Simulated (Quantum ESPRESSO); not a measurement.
Electronic-structure run, with input and output: CuCl$_{2}$ (part 1 of 2)

The run: band-structure run of CuCl$_{2}$ (3 atoms in the cell). Method and program: Kohn-Sham DFT of a periodic cell, PBEsol, GBRV 1.5 PBEsol, no spin polarisation (Quantum ESPRESSO 7.5).

The structure derives from a Materials Project entry.

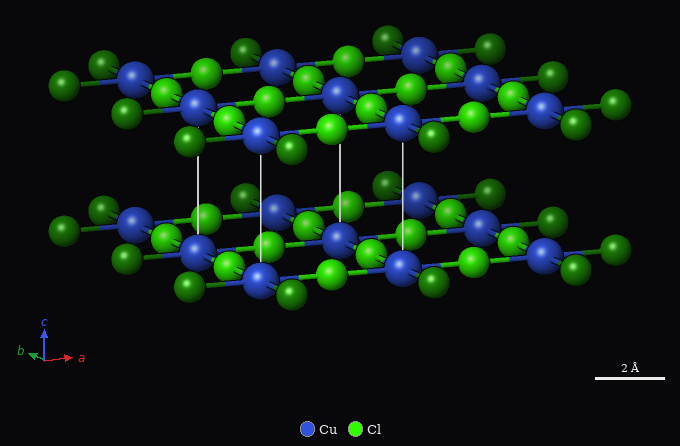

**Figure 1.** The input geometry (ball-and-stick view of the cell of the calculation, repeated 2 × 2 × 1, seen slightly off an axis; neighbours outside the cell are drawn fainter). An atom can appear more than once, as a periodic image. Near neighbours in the periodic cell (some may lie outside the picture): Cu has 4 Cl at 2.26 Å; Cl has 2 Cu at 2.26 Å.

### Key numbers

- outcome: converged
- space group (tolerance 0.01 Å): P4/mmm (123)
- electrons treated: 33
- free energy: −6394.3493 eV
- Fermi energy: 0.948 eV
- gap on the k-point mesh: none (metallic)
- pressure: −1.67 GPa
- largest force (length of the vector): under 0.001 eV/Å
- hardware: 2 threads of Intel Xeon @ 2.90GHz (Ice Lake), 128 GiB of memory available, shared host
- wall time: 2 min (CPU time 3.9 min)
- peak memory: 0.52 GiB

### Notes

Notes on the run: eigenvalues not converged; negative rho. The run has no spin polarisation, so a magnetic state may lie lower.

### Input file
```
&CONTROL
  calculation = 'scf'
  prefix = 'pwscf'
  outdir = './tmp'
  pseudo_dir = './pseudo'
  tprnfor = .true.
  tstress = .true.
  disk_io = 'low'
/
&SYSTEM
  ibrav = 0
  celldm(1) = 8
  nat = 3
  ntyp = 2
  ecutwfc = 56
  ecutrho = 448
  nbnd = 24
  occupations = 'smearing'
  smearing = 'fd'
  degauss = 0.00367493
/
&ELECTRONS
  conv_thr = 6d-10
  electron_maxstep = 120
  mixing_beta = 0.5
/
ATOMIC_SPECIES
Cu    63.5460 cu_pbesol_v1.2.uspp.F.UPF
Cl    35.4500 cl_pbesol_v1.4.uspp.F.UPF
CELL_PARAMETERS alat
  1.0678483282297   0.0000000000000   0.0000000000000
  0.0000000000000   1.0678483282297   0.0000000000000
  0.0000000000000   0.0000000000000   1.0199116456263
ATOMIC_POSITIONS crystal
Cu     0.0000000000    0.0000000000    0.0000000000
Cl     0.0000000000    0.5000000000    0.0000000000
Cl     0.5000000000    0.0000000000    0.0000000000
K_POINTS automatic
6 6 6 0 0 0
```

### File bands.in
```
&CONTROL
  calculation = 'bands'
  prefix = 'pwscf'
  outdir = './tmp'
  pseudo_dir = './pseudo'
  disk_io = 'low'
  verbosity = 'high'
/
&SYSTEM
  ibrav = 0
  celldm(1) = 8
  nat = 3
  ntyp = 2
  ecutwfc = 56
  ecutrho = 448
  nbnd = 24
  occupations = 'smearing'
  smearing = 'fd'
  degauss = 0.00367493
/
&ELECTRONS
  conv_thr = 1d-08
  electron_maxstep = 120
  mixing_beta = 0.5
  diago_full_acc = .true.
  startingwfc = 'random'
/
ATOMIC_SPECIES
Cu    63.5460 cu_pbesol_v1.2.uspp.F.UPF
Cl    35.4500 cl_pbesol_v1.4.uspp.F.UPF
CELL_PARAMETERS alat
  1.0678483282297   0.0000000000000   0.0000000000000
  0.0000000000000   1.0678483282297   0.0000000000000
  0.0000000000000   0.0000000000000   1.0199116456263
ATOMIC_POSITIONS crystal
Cu     0.0000000000    0.0000000000    0.0000000000
Cl     0.0000000000    0.5000000000    0.0000000000
Cl     0.5000000000    0.0000000000    0.0000000000
K_POINTS crystal
60
 0.0000000000  0.0000000000  0.0000000000 1
 0.0000000000  0.1000000000  0.0000000000 1
 0.0000000000  0.2000000000  0.0000000000 1
 0.0000000000  0.3000000000  0.0000000000 1
 0.0000000000  0.4000000000  0.0000000000 1
 0.0000000000  0.5000000000  0.0000000000 1
 0.1000000000  0.5000000000  0.0000000000 1
 0.2000000000  0.5000000000  0.0000000000 1
 0.3000000000  0.5000000000  0.0000000000 1
 0.4000000000  0.5000000000  0.0000000000 1
 0.5000000000  0.5000000000  0.0000000000 1
 0.4375000000  0.4375000000  0.0000000000 1
 0.3750000000  0.3750000000  0.0000000000 1
 0.3125000000  0.3125000000  0.0000000000 1
 0.2500000000  0.2500000000  0.0000000000 1
 0.1875000000  0.1875000000  0.0000000000 1
 0.1250000000  0.1250000000  0.0000000000 1
 0.0625000000  0.0625000000  0.0000000000 1
 0.0000000000  0.0000000000  0.0000000000 1
 0.0000000000  0.0000000000  0.0833333333 1
 0.0000000000  0.0000000000  0.1666666667 1
 0.0000000000  0.0000000000  0.2500000000 1
 0.0000000000  0.0000000000  0.3333333333 1
 0.0000000000  0.0000000000  0.4166666667 1
 0.0000000000  0.0000000000  0.5000000000 1
 0.0000000000  0.0833333333  0.5000000000 1
 0.0000000000  0.1666666667  0.5000000000 1
 0.0000000000  0.2500000000  0.5000000000 1
 0.0000000000  0.3333333333  0.5000000000 1
 0.0000000000  0.4166666667  0.5000000000 1
 0.0000000000  0.5000000000  0.5000000000 1
 0.0833333333  0.5000000000  0.5000000000 1
 0.1666666667  0.5000000000  0.5000000000 1
 0.2500000000  0.5000000000  0.5000000000 1
 0.3333333333  0.5000000000  0.5000000000 1
 0.4166666667  0.5000000000  0.5000000000 1
 0.5000000000  0.5000000000  0.5000000000 1
 0.4444444444  0.4444444444  0.5000000000 1
 0.3888888889  0.3888888889  0.5000000000 1
 0.3333333333  0.3333333333  0.5000000000 1
 0.2777777778  0.2777777778  0.5000000000 1
 0.2222222222  0.2222222222  0.5000000000 1
 0.1666666667  0.1666666667  0.5000000000 1
 0.1111111111  0.1111111111  0.5000000000 1
 0.0555555556  0.0555555556  0.5000000000 1
 0.0000000000  0.0000000000  0.5000000000 1
 0.0000000000  0.5000000000  0.0000000000 1
 0.0000000000  0.5000000000  0.0833333333 1
 0.0000000000  0.5000000000  0.1666666667 1
 0.0000000000  0.5000000000  0.2500000000 1
 0.0000000000  0.5000000000  0.3333333333 1
 0.0000000000  0.5000000000  0.4166666667 1
 0.0000000000  0.5000000000  0.5000000000 1
 0.5000000000  0.5000000000  0.0000000000 1
 0.5000000000  0.5000000000  0.0833333333 1
 0.5000000000  0.5000000000  0.1666666667 1
 0.5000000000  0.5000000000  0.2500000000 1
 0.5000000000  0.5000000000  0.3333333333 1
 0.5000000000  0.5000000000  0.4166666667 1
 0.5000000000  0.5000000000  0.5000000000 1
```

Launched with:
```bash
OMP_NUM_THREADS=1 mpirun -n 2 pw.x -nk 2 -in pw.in > pw.out
OMP_NUM_THREADS=1 mpirun -n 2 pw.x -nk 2 -in bands.in > bands.out
```

### Output
```
This program is part of the open-source Quantum ESPRESSO suite
     for quantum simulation of materials; please cite
         "P. Giannozzi et al., J. Phys.:Condens. Matter 21 395502 (2009);
         "P. Giannozzi et al., J. Phys.:Condens. Matter 29 465901 (2017);
         "P. Giannozzi et al., J. Chem. Phys. 152 154105 (2020);
          URL
     in publications or presentations arising from this work. More details at

     Message from routine setup:
     using ibrav=0 with symmetry is DISCOURAGED, use correct ibrav instead

     K-points division:     npool     =       2
     Subspace diagonalization in iterative solution of the eigenvalue problem:
     a serial algorithm will be used

     G-vector sticks info
     --------------------
     sticks:   dense  smooth     PW     G-vecs:    dense   smooth      PW
     Sum        2593    1305    385                95343    33695    5413

     Using Slab Decomposition

     bravais-lattice index     =            0
     lattice parameter (alat)  =       8.0000  a.u.
     unit-cell volume          =     595.4587 (a.u.)^3
     number of atoms/cell      =            3
     number of atomic types    =            2
     number of electrons       =        33.00
     number of Kohn-Sham states=           24
     kinetic-energy cutoff     =      56.0000  Ry
     charge density cutoff     =     448.0000  Ry
     scf convergence threshold =      6.0E-10
     mixing beta               =       0.5000
     number of iterations used =            8  plain     mixing
     Exchange-correlation= SLA  PW   PSX  PSC
                           (   1   4  10   8   0   0   0)

     celldm(1)=   8.000000  celldm(2)=   0.000000  celldm(3)=   0.000000
     celldm(4)=   0.000000  celldm(5)=   0.000000  celldm(6)=   0.000000

     crystal axes: (cart. coord. in units of alat)
               a(1) = (   1.067848   0.000000   0.000000 )
               a(2) = (   0.000000   1.067848   0.000000 )
               a(3) = (   0.000000   0.000000   1.019912 )

     reciprocal axes: (cart. coord. in units 2 pi/alat)
               b(1) = (  0.936463  0.000000  0.000000 )
               b(2) = (  0.000000  0.936463  0.000000 )
               b(3) = (  0.000000  0.000000  0.980477 )

     PseudoPot. # 1 for Cu read from file:
     cu_pbesol_v1.2.uspp.F.UPF
     Pseudo is Ultrasoft + core correction, Zval = 19.0
     Generated by new atomic code, or converted to UPF format
     Using radial grid of  867 points,  6 beta functions with:
                l(1) =   0
                l(2) =   0
                l(3) =   1
                l(4) =   1
                l(5) =   2
                l(6) =   2
     Q(r) pseudized with  8 coefficients,  rinner =    1.150   1.150   1.150
                                                       1.150   1.150

     PseudoPot. # 2 for Cl read from file:
     cl_pbesol_v1.4.uspp.F.UPF
     Pseudo is Ultrasoft + core correction, Zval =  7.0
     Generated by new atomic code, or converted to UPF format
     Using radial grid of  909 points,  6 beta functions with:
                l(1) =   0
                l(2) =   0
                l(3) =   1
                l(4) =   1
                l(5) =   2
                l(6) =   2
     Q(r) pseudized with  8 coefficients,  rinner =    1.300   1.300   1.300
                                                       1.300   1.300

     atomic species   valence    mass     pseudopotential
     Cu               19.00    63.54600     Cu( 1.00)
     Cl                7.00    35.45000     Cl( 1.00)

     16 Sym. Ops., with inversion, found

   Cartesian axes

     site n.     atom                  positions (alat units)
         1        Cu     tau(   1) = (   0.0000000   0.0000000   0.0000000  )
         2        Cl     tau(   2) = (   0.0000000   0.5339242   0.0000000  )
         3        Cl     tau(   3) = (   0.5339242   0.0000000   0.0000000  )

     number of k points=    40  Fermi-Dirac smearing, width (Ry)=  0.0037
                       cart. coord. in units 2pi/alat
        k(    1) = (   0.0000000   0.0000000   0.0000000), wk =   0.0092593
        k(    2) = (   0.0000000   0.0000000   0.1634128), wk =   0.0185185
        k(    3) = (   0.0000000   0.0000000   0.3268257), wk =   0.0185185
        k(    4) = (   0.0000000   0.0000000  -0.4902385), wk =   0.0092593
        k(    5) = (   0.0000000   0.1560771   0.0000000), wk =   0.0370370
        k(    6) = (   0.0000000   0.1560771   0.1634128), wk =   0.0740741
        k(    7) = (   0.0000000   0.1560771   0.3268257), wk =   0.0740741
        k(    8) = (   0.0000000   0.1560771  -0.4902385), wk =   0.0370370
        k(    9) = (   0.0000000   0.3121542   0.0000000), wk =   0.0370370
        k(   10) = (   0.0000000   0.3121542   0.1634128), wk =   0.0740741
        k(   11) = (   0.0000000   0.3121542   0.3268257), wk =   0.0740741
        k(   12) = (   0.0000000   0.3121542  -0.4902385), wk =   0.0370370
        k(   13) = (   0.0000000  -0.4682313   0.0000000), wk =   0.0185185
        k(   14) = (   0.0000000  -0.4682313   0.1634128), wk =   0.0370370
        k(   15) = (   0.0000000  -0.4682313   0.3268257), wk =   0.0370370
        k(   16) = (   0.0000000  -0.4682313  -0.4902385), wk =   0.0185185
        k(   17) = (   0.1560771   0.1560771   0.0000000), wk =   0.0370370
        k(   18) = (   0.1560771   0.1560771   0.1634128), wk =   0.0740741
        k(   19) = (   0.1560771   0.1560771   0.3268257), wk =   0.0740741
        k(   20) = (   0.1560771   0.1560771  -0.4902385), wk =   0.0370370
        k(   21) = (   0.1560771   0.3121542   0.0000000), wk =   0.0740741
        k(   22) = (   0.1560771   0.3121542   0.1634128), wk =   0.1481481
        k(   23) = (   0.1560771   0.3121542   0.3268257), wk =   0.1481481
        k(   24) = (   0.1560771   0.3121542  -0.4902385), wk =   0.0740741
        k(   25) = (   0.1560771  -0.4682313   0.0000000), wk =   0.0370370
        k(   26) = (   0.1560771  -0.4682313   0.1634128), wk =   0.0740741
        k(   27) = (   0.1560771  -0.4682313   0.3268257), wk =   0.0740741
        k(   28) = (   0.1560771  -0.4682313  -0.4902385), wk =   0.0370370
        k(   29) = (   0.3121542   0.3121542   0.0000000), wk =   0.0370370
        k(   30) = (   0.3121542   0.3121542   0.1634128), wk =   0.0740741
        k(   31) = (   0.3121542   0.3121542   0.3268257), wk =   0.0740741
        k(   32) = (   0.3121542   0.3121542  -0.4902385), wk =   0.0370370
        k(   33) = (   0.3121542  -0.4682313   0.0000000), wk =   0.0370370
        k(   34) = (   0.3121542  -0.4682313   0.1634128), wk =   0.0740741
        k(   35) = (   0.3121542  -0.4682313   0.3268257), wk =   0.0740741
        k(   36) = (   0.3121542  -0.4682313  -0.4902385), wk =   0.0370370
        k(   37) = (  -0.4682313  -0.4682313   0.0000000), wk =   0.0092593
        k(   38) = (  -0.4682313  -0.4682313   0.1634128), wk =   0.0185185
        k(   39) = (  -0.4682313  -0.4682313   0.3268257), wk =   0.0185185
        k(   40) = (  -0.4682313  -0.4682313  -0.4902385), wk =   0.0092593

     Dense  grid:    95343 G-vectors     FFT dimensions: (  60,  60,  60)

     Smooth grid:    33695 G-vectors     FFT dimensions: (  45,  45,  40)

     Initial potential from superposition of free atoms

     starting charge      32.0000, renormalised to      33.0000

     negative rho (up, down):  3.248E-02 0.000E+00
     Starting wfcs are   21 randomized atomic wfcs +    3 random wfcs

     Self-consistent Calculation

     iteration #  1     ecut=    56.00 Ry     beta= 0.50
     Davidson diagonalization with overlap
     ethr =  1.00E-02,  avg # of iterations =  7.9

     negative rho (up, down):  3.136E-02 0.000E+00

     total energy              =    -469.66654483 Ry
     estimated scf accuracy    <       0.59849547 Ry

     iteration #  2     ecut=    56.00 Ry     beta= 0.50
     Davidson diagonalization with overlap
     ethr =  1.81E-03,  avg # of iterations =  3.2

     negative rho (up, down):  3.095E-02 0.000E+00

     total energy              =    -469.80241842 Ry
     estimated scf accuracy    <       1.67840069 Ry

     iteration #  3     ecut=    56.00 Ry     beta= 0.50
     Davidson diagonalization with overlap
     ethr =  1.81E-03,  avg # of iterations =  2.2

     negative rho (up, down):  3.063E-02 0.000E+00

     total energy              =    -469.95861802 Ry
     estimated scf accuracy    <       0.04632387 Ry

     iteration #  4     ecut=    56.00 Ry     beta= 0.50
     Davidson diagonalization with overlap
     ethr =  1.40E-04,  avg # of iterations =  4.5

     negative rho (up, down):  3.052E-02 0.000E+00

     total energy              =    -469.95659822 Ry
     estimated scf accuracy    <       0.07074624 Ry

     iteration #  5     ecut=    56.00 Ry     beta= 0.50
     Davidson diagonalization with overlap
     ethr =  1.40E-04,  avg # of iterations =  2.6

     negative rho (up, down):  3.036E-02 0.000E+00

     total energy              =    -469.97362768 Ry
     estimated scf accuracy    <       0.06823107 Ry

     iteration #  6     ecut=    56.00 Ry     beta= 0.50
     Davidson diagonalization with overlap
     ethr =  1.40E-04,  avg # of iterations =  1.0

     negative rho (up, down):  3.032E-02 0.000E+00

     total energy              =    -469.97517405 Ry
     estimated scf accuracy    <       0.00756103 Ry

     iteration #  7     ecut=    56.00 Ry     beta= 0.50
     Davidson diagonalization with overlap
     ethr =  2.29E-05,  avg # of iterations =  2.1

     negative rho (up, down):  3.032E-02 0.000E+00

     total energy              =    -469.97593810 Ry
     estimated scf accuracy    <       0.00012990 Ry

     iteration #  8     ecut=    56.00 Ry     beta= 0.50
     Davidson diagonalization with overlap
     c_bands:  1 eigenvalues not converged
     ethr =  3.94E-07,  avg # of iterations =  5.8

     negative rho (up, down):  3.032E-02 0.000E+00

     total energy              =    -469.97594297 Ry
     estimated scf accuracy    <       0.00051659 Ry

     iteration #  9     ecut=    56.00 Ry     beta= 0.50
     Davidson diagonalization with overlap
     ethr =  3.94E-07,  avg # of iterations =  2.3

     negative rho (up, down):  3.031E-02 0.000E+00

     total energy              =    -469.97600573 Ry
     estimated scf accuracy    <       0.00001286 Ry

     iteration # 10     ecut=    56.00 Ry     beta= 0.50
     Davidson diagonalization with overlap
     ethr =  3.90E-08,  avg # of iterations =  3.3

     negative rho (up, down):  3.030E-02 0.000E+00

     total energy              =    -469.97600394 Ry
     estimated scf accuracy    <       0.00002287 Ry

     iteration # 11     ecut=    56.00 Ry     beta= 0.50
     Davidson diagonalization with overlap
     ethr =  3.90E-08,  avg # of iterations =  1.6

     negative rho (up, down):  3.030E-02 0.000E+00

     total energy              =    -469.97600578 Ry
     estimated scf accuracy    <       0.00000014 Ry
```
